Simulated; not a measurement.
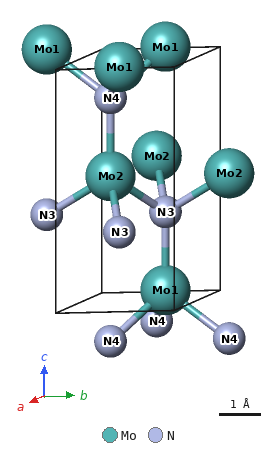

A crystal of MoN (a generated structure, set up in P6_3mc), before the relaxation. Style: ball-and-stick. Shown: the cell of the calculation, slightly off an axis.

Case: Ta → Mo on all its sites, cell and atoms relaxed.

The calculation used DFT PBEsol, scalar-relativistic, plane waves, PAW.

Input
```yaml
crystal:
  lattice:
    - [2.9583362928, 0.0, 0.0]
    - [-1.4791681464, 2.5619943825, 0.0]
    - [0.0, 0.0, 6.1245966692]
  atoms:
    - { symbol: Mo, position: [0.3333333333, 0.6666666667, 0.031862168] }
    - { symbol: Mo, position: [0.6666666667, 0.3333333333, 0.531862168] }
    - { symbol: "N", position: [0.3333333333, 0.6666666667, 0.353137832] }
    - { symbol: "N", position: [0.6666666667, 0.3333333333, 0.853137832] }
basis:
  ecutwfc: 420
kpoints:
  mp_grid: { grid: [18, 18, 8] }
hamiltonian:
  xc: pbesol
scf:
  occupations: { method: gaussian, width: 0.1 }
output:
  forces: true
  stress: true
  eigenvalues: true
relax:
  adjacent_minimum: "off"
  f_tol: 0.01
  max_steps: 60
  cell: { stress_tol: 0.1 }
```

Launched with:
```bash
dft run input.yaml --threads 1 --pin off --max-ram 2560MiB --backend cpu --events-out ev --progress --plain --runs-dir out
```

Predict the outcome.

Answer. The largest moves relative to the cell, 0.011 Å, are those of Mo1, Mo2, N3 and N4. N3 goes along −c. By element the largest moves are N 0.011 Å, Mo 0.011 Å. The drawn cell changes as follows: a = b 2.958 → 2.932 Å (−0.9 %), c 6.125 → 6.197 Å (+1.2 %); the volume changes by −0.6 %. Among the contacts that change: Mo1–Mo1 2.958 → 2.932 Å, Mo1–N4 2.029 → 2.035 Å. The space group stays P6_3mc (No. 186). After 3 accepted moves (5 points after the start) the energy has fallen by 2.2 meV per atom. The largest force component goes from 0.15 to 0.0012 eV/Å. The pressure goes from 0.04 to −0.01 GPa. The line search rejected the trial step at point 2 of the run, counted from 0. The SCF was repeated once at an unchanged geometry on a basis and grid sized afresh for the cell, which shifted the energy by 0.1 meV per atom at most.

Step by step:

| step | E − E(0), meV/atom | largest force component, eV/Å | pressure, GPa | volume, Å³/atom | note |
| --- | --- | --- | --- | --- | --- |
| 0 | 0.00 | 0.1515 | 0.04 | 11.605 |  |
| 1 | -1.93 | 0.0945 | 0.89 | 11.526 |  |
| 2 | -1.77 | 0.0570 | -1.69 | 11.586 | rejected |
| 3 | -2.28 | 0.0094 | 0.02 | 11.537 |  |
| 4 | -2.30 | 0.0013 | 0.01 | 11.532 |  |
| 5 | -2.18 | 0.0012 | -0.01 | 11.532 | same geometry, new basis |

After the run, drawn alike:

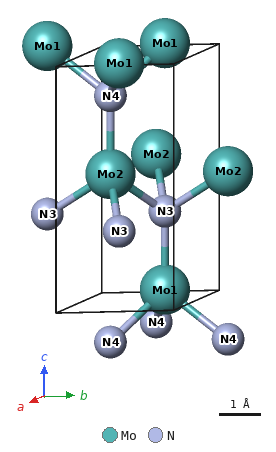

Time and hardware: the PBEsol cell relaxation behind this (4 atoms in its input) took 58 s (wall time) on one thread of Intel Xeon 6975P-C (Granite Rapids), with a peak memory of 0.54 GiB. The host was shared, and the program was a development build.
